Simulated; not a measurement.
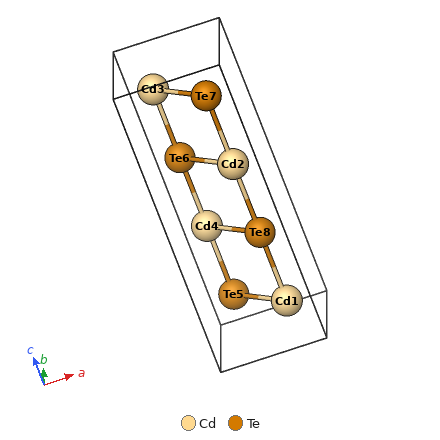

The system is CdTe (Cmcm, No. 63; 8 atoms in the cell); the picture shows the reference structure. 
- Gamma surface: rigid slide across a plane, one fault a cell; the plane is (0 0 1) of the conventional cell, and the faces at the cut hold Cd/Te and Cd/Te.
- Places are given modulo a cell vector. The map is drawn in real space over the plane of the slide.
- Nothing is relaxed (rigid halves, spacing across the cut fixed).
- Grid: 12 × 12 points; 78 points were computed and 66 follow by symmetry.
- Energies are in meV/Å², from the lowest grid point.
- All numbers below come from DFT LDA, scalar-relativistic, plane waves, PAW. Settings: cutoff 420 eV, k-mesh 9×9×4 in the order of the run's cell vectors, gaussian smearing 0.15 eV, no spin polarisation.

Its coordinates:

```xyz
8
Lattice="-2.9645 2.9646 0.0000 -2.9645 -2.9646 0.0000 0.0000 0.0000 11.8775" Properties=species:S:1:pos:R:3 pbc="T T T"
Cd   -2.9645    1.4803    1.4847
Cd   -2.9645    1.4803    7.4235
Cd   -2.9645   -1.4803   10.3929
Cd   -2.9645   -1.4803    4.4541
Te   -2.9645   -1.4837    1.4847
Te   -2.9645   -1.4837    7.4235
Te   -2.9645    1.4837   10.3929
Te   -2.9645    1.4837    4.4541
```

Range: slide along a1 from 0.000 to 0.917; slide along a2 from 0.000 to 0.917.

What will the energy surface look like?

Answer. The lowest grid point is at (0/12, 0/12) of the cell vectors. It is the only kind of minimum in the scanned range. The highest grid point, (0/12, 6/12) of the cell vectors, lies 33.9 meV/Å² above the lowest. On the interpolated surface the easiest way out of the lowest well to its copy in the next cell or period passes a barrier of about 30 meV/Å².

```tsv
slide along a2 ↓, slide along a1 →	0/12	1/12	2/12	3/12	4/12	5/12	6/12	7/12	8/12	9/12	10/12	11/12
11/12	1.7	3.2	7.6	14.7	22.9	29.9	32.8	30.0	23.0	14.7	7.6	3.1
10/12	6.5	7.6	11.0	16.3	22.8	28.5	30.9	28.6	22.9	16.3	11.0	7.5
9/12	14.2	14.7	16.3	19.6	24.2	28.4	30.0	28.4	24.4	19.6	16.3	14.6
8/12	23.3	22.9	22.8	24.2	26.9	29.1	29.9	29.1	27.0	24.3	22.8	22.9
7/12	30.8	29.9	28.5	28.4	29.1	29.8	30.1	29.8	29.1	28.4	28.6	29.9
6/12	33.9	32.8	30.9	30.0	29.9	30.1	30.1	30.1	30.0	30.0	30.9	32.8
5/12	30.9	30.0	28.6	28.4	29.1	29.8	30.1	29.8	29.1	28.4	28.6	29.9
4/12	23.3	23.0	22.9	24.4	27.0	29.1	30.0	29.1	26.9	24.3	22.8	22.9
3/12	14.2	14.7	16.3	19.6	24.3	28.4	30.0	28.4	24.3	19.7	16.3	14.7
2/12	6.4	7.6	11.0	16.3	22.8	28.6	30.9	28.6	22.8	16.3	11.1	7.7
1/12	1.6	3.1	7.5	14.6	22.9	29.9	32.8	29.9	22.9	14.7	7.7	3.2
0/12	0.0	1.7	6.5	14.2	23.3	30.8	33.9	30.9	23.3	14.2	6.4	1.6
```

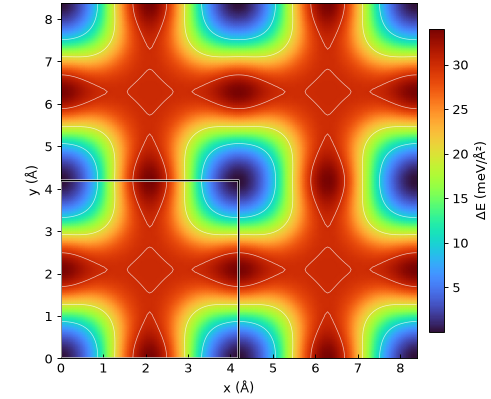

The picture shows a smooth colour map with a few white contour lines, the outline of one cell of the 2 × 2 shown. Between grid points the surface is interpolated.

Time for the 78 points that were run: 16 min on 4 threads of AMD EPYC 9B45 (Zen 5) (shared host).

PAW datasets: the set soft_1.
